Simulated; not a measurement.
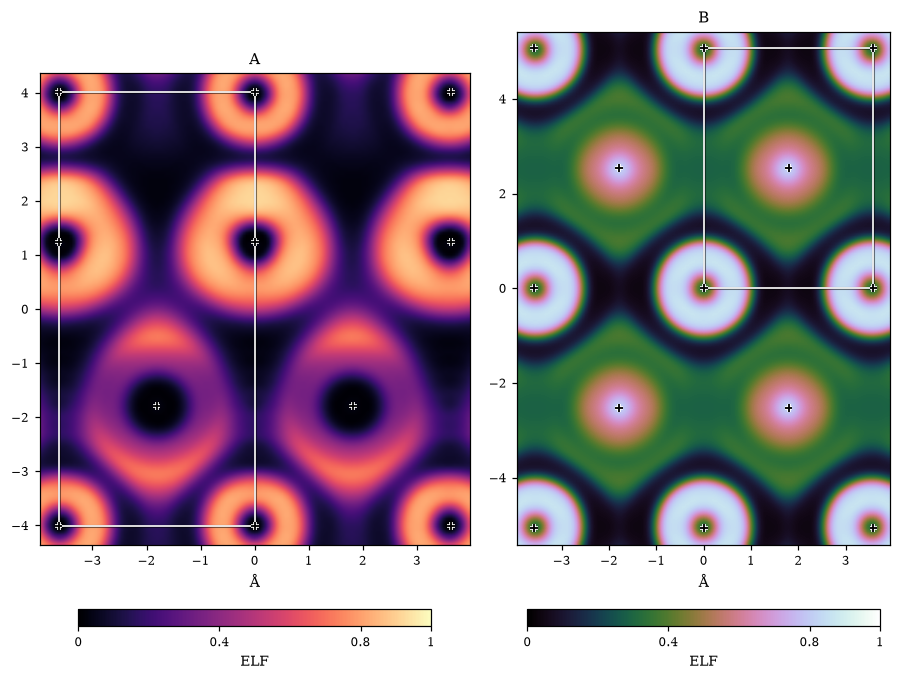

The ELF of 2 systems, each on a plane through atoms (crosses mark nuclei in the plane).

Level of theory: DFT r2SCAN, scalar-relativistic, plane waves, PAW.

System 1: ZrGeS, the (100) plane of the conventional cell. Space group P4/nmm.

```yaml
crystal:
  lattice:
    - [3.62600, 0.00000, 0.00000]
    - [0.00000, 3.62600, 0.00000]
    - [0.00000, 0.00000, 8.01900]
  atoms:
    - { symbol: Zr, position: [0.00000, 0.50000, 0.27600] }
    - { symbol: Zr, position: [0.50000, 0.00000, 0.72400] }
    - { symbol: Ge, position: [0.00000, 0.00000, 0.00000] }
    - { symbol: Ge, position: [0.50000, 0.50000, 0.00000] }
    - { symbol: S, position: [0.00000, 0.50000, 0.62200] }
    - { symbol: S, position: [0.50000, 0.00000, 0.37800] }
```

System 2: YAu, the (11̄0) plane of the conventional cell. Space group Pm-3m.

```yaml
crystal:
  lattice:
    - [3.58498, 0.00000, 0.00000]
    - [0.00000, 3.58498, 0.00000]
    - [0.00000, 0.00000, 3.58498]
  atoms:
    - { symbol: Y, position: [0.50000, 0.50000, 0.50000] }
    - { symbol: Au, position: [0.00000, 0.00000, 0.00000] }
```

Q: Match each panel to its system.

A: Panel A is system 1, ZrGeS: the plane holds Zr, Ge and S. Zr–Ge (2.86 Å): the ELF peaks at about 0.65 in the valence shell of Ge, 1.2 Å from its nucleus, and is about 0.45 at the midpoint. Panel B is system 2, YAu: the plane holds Y and Au. Y–Au (3.10 Å): the ELF is about 0.25 at the midpoint: no localised pair shows between them.

Wall-clock times: r2SCAN cell relaxation (2 atoms), 48 s; r2SCAN single point (6 atoms), 82 s. They ran on one thread of Arm Neoverse V1. Launch command: `dft run input.yaml --threads 1 --pin off --max-ram 2560MiB --backend cpu --events-out ev --progress --plain --runs-dir out`. The times give a sense of scale, and aren't a controlled comparison. The hosts were shared, so the times are rough. The program was a development build.
